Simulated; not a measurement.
**Run report: Mg6BrO6, single-point calculation (part 2 of 2)**

The same run, continued: Mg6BrO6 (slab, 26 atoms in the cell); DFT PBE+D3(BJ), scalar-relativistic, plane waves, PAW, no spin polarisation; cutoff 420 eV, 3×3×1 k-mesh, Gaussian smearing of 0.05 eV. The structure derives from an entry of the Crystallography Open Database. It belongs to a series of runs on one base structure; here: the whole at its places in the relaxed adsorbed structure.

### Output, continued
```
--- Forces (eV/Å), atoms counted from 1 ---
  atom   1  O      0.00008462    -0.00041341     1.53575670
  atom   2  O     -0.00068370     0.00041336     1.53519901
  atom   3  O     -0.00030279     0.00017644     1.50958474
  atom   4  O      0.00040134     0.00014819     1.53576701
  atom   5  Mg     0.00574496     0.00274546    -3.19883236
  atom   6  Mg    -0.00129753     0.00075960    -3.21040085
  atom   7  Mg    -0.00660058     0.00384925    -3.19852655
  atom   8  Mg     0.00056680    -0.00629498    -3.19867222
  atom   9  O      0.01067112    -0.00569461     1.65489224
  atom  10  O     -0.00817864     0.02215259     1.64986214
  atom  11  O     -0.02280558    -0.00299454     1.65006638
  atom  12  O     -0.00414208     0.00288538     1.74138111
  atom  13  Mg     0.00043985     0.00020441    -0.00386324
  atom  14  Mg    -0.00074811    -0.00067486    -0.00420983
  atom  15  Mg    -0.00012185     0.00138877    -0.00455393
  atom  16  Mg     0.00099822    -0.00109137    -0.00502366
  atom  17  O     -0.00036789    -0.00204404     0.00912724
  atom  18  O      0.00154873    -0.00130501     0.01265017
  atom  19  O      0.00259828    -0.00154110     0.00871001
  atom  20  O      0.00300717     0.00105965     0.00885777
  atom  21  Mg     0.00428650     0.00162112    -0.00372913
  atom  22  Mg    -0.00058087    -0.00200262    -0.00537630
  atom  23  Mg     0.00072642     0.00118947    -0.00429738
  atom  24  Mg    -0.00023524    -0.00558503    -0.00495662
  atom  25  Br     0.00948986    -0.00533511     0.00287593
  atom  26  Br     0.00551107    -0.00362163    -0.01245344
  max |Σ_I F_I| component: 1.65e-4 eV/Å
--- Band table (eV; the first three rows and the last of 5) ---
  k-point 0: bands = ["-77.2899", "-77.2857", "-77.2853", "-76.8738", "-76.1401", "-76.1356", "-76.1353", "-76.1090", "-73.8545", "-73.8494", "-73.8475", "-73.8473", "-44.0851", "-44.0762", "-44.0759", "-44.0479", "-44.0360", "-44.0297", "-44.0293", "-44.0266", "-44.0261", "-43.6477", "-43.6472", "-43.6110", "-42.9302", "-42.9250", "-42.9249", "-42.9120", "-42.9019", "-42.9014", "-42.8827", "-42.8750", "-42.8742", "-42.8734", "-42.8541", "-42.8533", "-40.6482", "-40.6482", "-40.6469", "-40.6133", "-40.6016", "-40.5994", "-40.5993", "-40.5977", "-40.5977", "-40.5965", "-40.5826", "-40.5825", "-21.1870", "-20.3175", "-20.3144", "-20.2912", "-19.8757", "-19.1234", "-19.1213", "-19.1202", "-17.4737", "-16.7860", "-16.3555", "-15.7475", "-15.7474", "-15.7425", "-8.4718", "-8.4714", "-8.4624", "-8.2359", "-7.4732", "-7.4323", "-7.4316", "-6.4410", "-6.4384", "-6.4298", "-6.1658", "-5.8894", "-5.8864", "-5.5080", "-5.4783", "-5.4757", "-5.2474", "-4.9987", "-4.9972", "-4.9864", "-4.8234", "-4.8192", "-4.7045", "-4.3826", "-4.3687", "-4.3329", "-4.3292", "-4.3268", "-3.6776", "-3.6757", "-2.6378", "-2.6370", "-2.6368", "-1.5655", "-1.0584", "-0.8756", "-0.8756", "-0.8617", "-0.6520", "-0.6495", "-0.6494", "-0.1354", "-0.1353", "1.2561", "1.2713", "1.7861", "2.6886", "3.1679", "3.1745", "3.5838", "3.7136", "4.3096", "5.2029", "5.2070", "5.2472", "5.6921", "5.8135", "5.8199", "5.8765", "6.4987", "6.5027", "6.6156", "6.9015", "6.9069", "7.0325", "7.3303", "7.5815"]
  k-point 1: bands = ["-77.2889", "-77.2867", "-77.2853", "-76.8738", "-76.1390", "-76.1366", "-76.1353", "-76.1091", "-73.8533", "-73.8499", "-73.8482", "-73.8474", "-44.0779", "-44.0693", "-44.0688", "-44.0533", "-44.0423", "-44.0338", "-44.0307", "-44.0290", "-44.0263", "-43.6486", "-43.6479", "-43.6110", "-42.9214", "-42.9157", "-42.9123", "-42.9093", "-42.9037", "-42.9016", "-42.8896", "-42.8850", "-42.8754", "-42.8733", "-42.8650", "-42.8560", "-40.6399", "-40.6386", "-40.6316", "-40.6103", "-40.6066", "-40.6053", "-40.6036", "-40.6005", "-40.5993", "-40.5988", "-40.5937", "-40.5862", "-20.9841", "-20.5461", "-20.3242", "-20.3057", "-19.7023", "-19.3270", "-19.1243", "-19.1237", "-17.3413", "-16.9414", "-16.2132", "-15.9092", "-15.7483", "-15.7450", "-8.0860", "-8.0836", "-7.9465", "-7.7784", "-7.3798", "-7.2109", "-7.2076", "-6.5551", "-6.4770", "-6.3987", "-6.3248", "-6.1800", "-6.0283", "-5.8262", "-5.7843", "-5.4857", "-5.3335", "-5.2716", "-5.0844", "-5.0036", "-4.9430", "-4.9343", "-4.8861", "-4.8393", "-4.7280", "-4.5652", "-4.4901", "-4.1799", "-4.0644", "-3.8524", "-2.3584", "-2.3571", "-2.1228", "-1.1927", "-1.0767", "-1.0745", "-0.9599", "-0.9111", "-0.8351", "-0.8285", "-0.5770", "-0.5277", "-0.2706", "0.9741", "1.2636", "2.6518", "3.1127", "3.4429", "3.6358", "3.8483", "4.3572", "4.6576", "4.9223", "5.0137", "5.3477", "5.6249", "5.8420", "5.9695", "6.1171", "6.4200", "6.6930", "6.8482", "6.8740", "7.0317", "7.1013", "7.1505", "7.3216"]
  k-point 2: bands = ["-77.2890", "-77.2864", "-77.2856", "-76.8738", "-76.1390", "-76.1365", "-76.1354", "-76.1091", "-73.8533", "-73.8499", "-73.8482", "-73.8474", "-44.0782", "-44.0693", "-44.0685", "-44.0533", "-44.0420", "-44.0339", "-44.0310", "-44.0286", "-44.0265", "-43.6486", "-43.6479", "-43.6110", "-42.9215", "-42.9157", "-42.9123", "-42.9093", "-42.9036", "-42.9016", "-42.8896", "-42.8849", "-42.8754", "-42.8734", "-42.8650", "-42.8560", "-40.6399", "-40.6386", "-40.6316", "-40.6103", "-40.6066", "-40.6053", "-40.6036", "-40.6005", "-40.5993", "-40.5988", "-40.5937", "-40.5862", "-20.9841", "-20.5461", "-20.3239", "-20.3060", "-19.7023", "-19.3270", "-19.1243", "-19.1238", "-17.3412", "-16.9414", "-16.2132", "-15.9092", "-15.7483", "-15.7450", "-8.0861", "-8.0833", "-7.9464", "-7.7786", "-7.3797", "-7.2112", "-7.2075", "-6.5550", "-6.4769", "-6.3988", "-6.3248", "-6.1799", "-6.0286", "-5.8259", "-5.7845", "-5.4859", "-5.3332", "-5.2717", "-5.0844", "-5.0033", "-4.9430", "-4.9344", "-4.8860", "-4.8394", "-4.7280", "-4.5652", "-4.4901", "-4.1798", "-4.0646", "-3.8523", "-2.3584", "-2.3572", "-2.1228", "-1.1927", "-1.0767", "-1.0745", "-0.9599", "-0.9111", "-0.8351", "-0.8285", "-0.5770", "-0.5277", "-0.2706", "0.9743", "1.2634", "2.6518", "3.1127", "3.4427", "3.6361", "3.8483", "4.3571", "4.6576", "4.9224", "5.0140", "5.3479", "5.6248", "5.8421", "5.9694", "6.1171", "6.4199", "6.6928", "6.8481", "6.8738", "7.0316", "7.1018", "7.1507", "7.3216"]
  k-point 4: bands = ["-77.2890", "-77.2863", "-77.2856", "-76.8738", "-76.1391", "-76.1362", "-76.1356", "-76.1091", "-73.8533", "-73.8500", "-73.8480", "-73.8475", "-44.0785", "-44.0690", "-44.0685", "-44.0532", "-44.0417", "-44.0338", "-44.0313", "-44.0286", "-44.0267", "-43.6489", "-43.6476", "-43.6110", "-42.9220", "-42.9158", "-42.9119", "-42.9094", "-42.9031", "-42.9019", "-42.8894", "-42.8842", "-42.8754", "-42.8741", "-42.8644", "-42.8566", "-40.6398", "-40.6387", "-40.6316", "-40.6102", "-40.6065", "-40.6053", "-40.6036", "-40.6003", "-40.5994", "-40.5987", "-40.5937", "-40.5862", "-20.9841", "-20.5462", "-20.3218", "-20.3079", "-19.7023", "-19.3268", "-19.1255", "-19.1227", "-17.3428", "-16.9396", "-16.2132", "-15.9092", "-15.7483", "-15.7451", "-8.0855", "-8.0809", "-7.9469", "-7.7801", "-7.3788", "-7.2128", "-7.2083", "-6.5583", "-6.4770", "-6.3970", "-6.3244", "-6.1808", "-6.0296", "-5.8245", "-5.7840", "-5.4891", "-5.3304", "-5.2732", "-5.0847", "-5.0002", "-4.9444", "-4.9342", "-4.8863", "-4.8400", "-4.7317", "-4.5669", "-4.4936", "-4.1786", "-4.0550", "-3.8509", "-2.3584", "-2.3571", "-2.1229", "-1.1928", "-1.0767", "-1.0745", "-0.9599", "-0.9111", "-0.8351", "-0.8285", "-0.5742", "-0.5277", "-0.2706", "0.9863", "1.2531", "2.6514", "3.1096", "3.4352", "3.6386", "3.8464", "4.3537", "4.6599", "4.9250", "5.0250", "5.3472", "5.6233", "5.8480", "5.9666", "6.1185", "6.4183", "6.6915", "6.8544", "6.8680", "7.0305", "7.1074", "7.1514", "7.3255"]
```

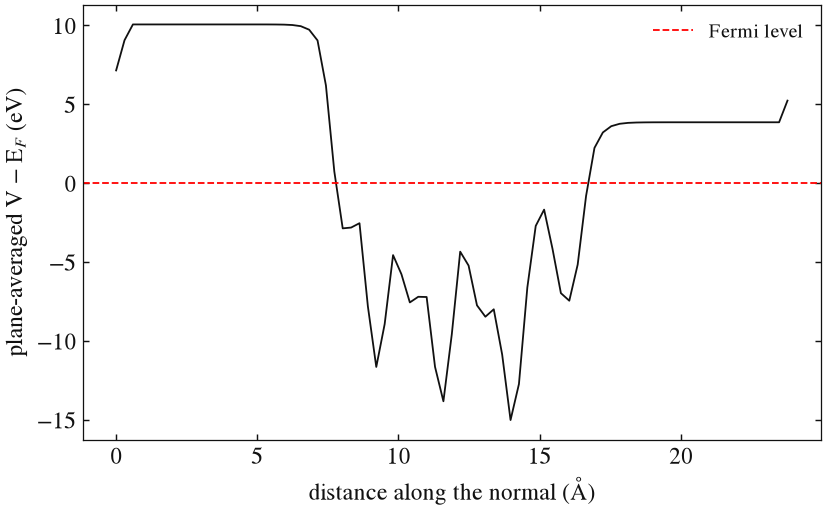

Fig. 1: Plane average of the electrostatic potential energy of an electron across the cell, from the Fermi level. The vacuum level lies 3.84 eV above the Fermi level on the upper side and 10.05 eV on the lower.

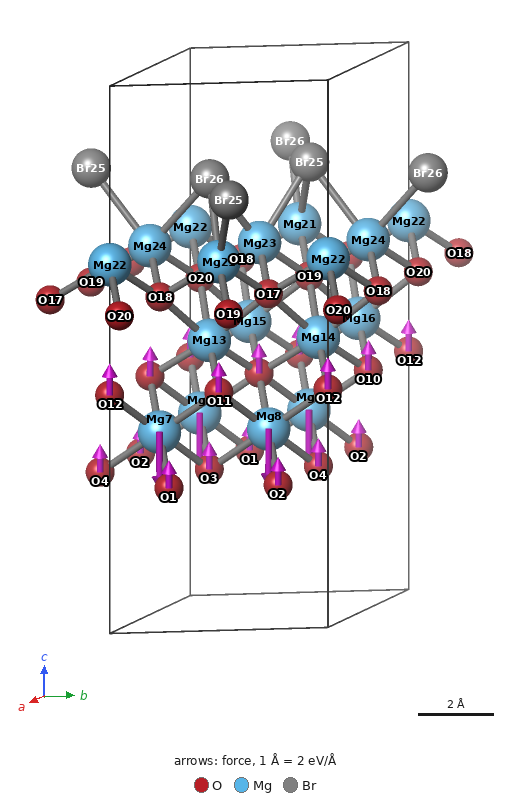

Fig. 2: Forces on the atoms as pink arrows (ball-and-stick view of the cell of the calculation, with the vacuum cut short, seen slightly off an axis; bonded neighbours outside the cell are drawn too; atoms are numbered from 1 in the order of the input); the smallest are left out. The largest act on Mg6 (3.21 eV/Å); Mg5, Mg7, Mg8 (3.20 eV/Å); O12 (1.74 eV/Å); O9, O10, O11 (1.65 eV/Å), among others. The geometry is not a stationary point of this energy.

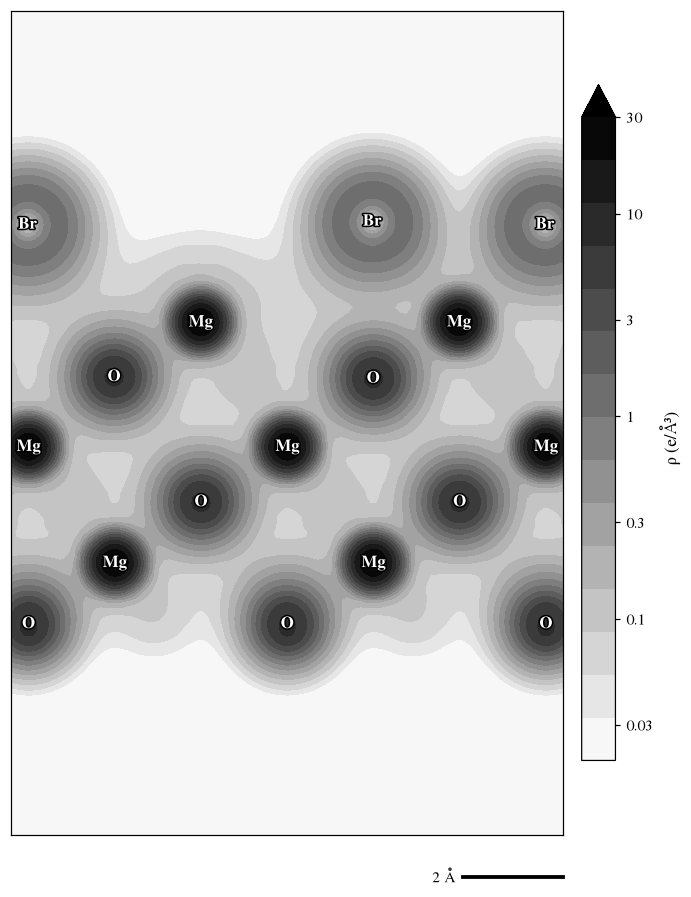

Fig. 3: Valence charge density (pseudo) on the (110) plane of the calculation cell, a cut from vacuum to vacuum. The section cuts through O, Mg and Br sites. Mg–O (2.04 Å): ρ is about 0.4 e/Å³ halfway. Mg–Br (2.60 Å): ρ at the midpoint is about 0.32 e/Å³. Mg–O (2.10 Å): ρ is about 0.33 e/Å³ halfway. Mg–O (2.19 Å): ρ at the midpoint is about 0.28 e/Å³. Mg–Br (2.65 Å): ρ is about 0.29 e/Å³ halfway. The density dies away to nearly zero in the vacuum. The fields are those of the smooth PAW valence density.

Cost: the PBE+D3(BJ) single point behind this (26 atoms in its input) took 44 s of wall time on 4 threads of Arm Neoverse V2, with a peak memory of 1.9 GiB. The command was `dft run input.yaml --threads 4 --pin off --max-ram 10240MiB --backend cpu --events-out ev --progress --plain --runs-dir out`. The host was shared, and the program was a development build.
